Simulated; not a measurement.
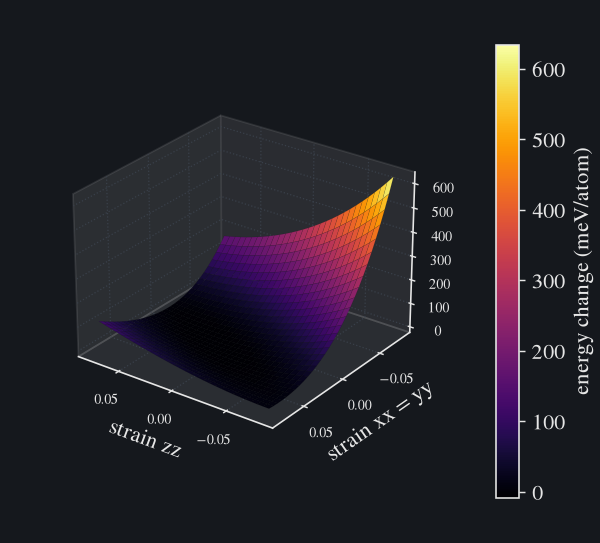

The plot gives the computed map of the energy change over strain zz and strain xx = yy.

Method: biaxial strain in the xy plane and strain along z of a crystal, fractional coordinates fixed, by plane-wave density functional theory with PAW datasets, free energies less that of the undisturbed cell, pressure positive in compression. Level: PBE, no spin polarisation.

**For which of these solids was it computed?**
A. TaN, Fm-3m (No. 225), 10.3 Å³/atom
B. Li₂S, Fm-3m (No. 225), 15.5 Å³/atom
C. Ag, Fm-3m (No. 225), 17.1 Å³/atom

C, Ag: energy change from −8 meV/atom to 634 meV/atom. The others give: Li₂S, energy change from 0 meV/atom to 142 meV/atom; TaN, energy change from 0 meV/atom to 1165 meV/atom.

For Ag, limits of the calculation: reference crystal is not relaxed.

For Li₂S, limits of the calculation: reference crystal is not relaxed.

For TaN, limits of the calculation: reference crystal is not relaxed.

Cost: 75 of the runs behind this (PBE single point) took 1.3 to 12 s of wall time each (median 3.4 s), on one thread of various Arm Neoverse and Intel Xeon processors. The hosts were shared, so the times are rough. The program was a development build.
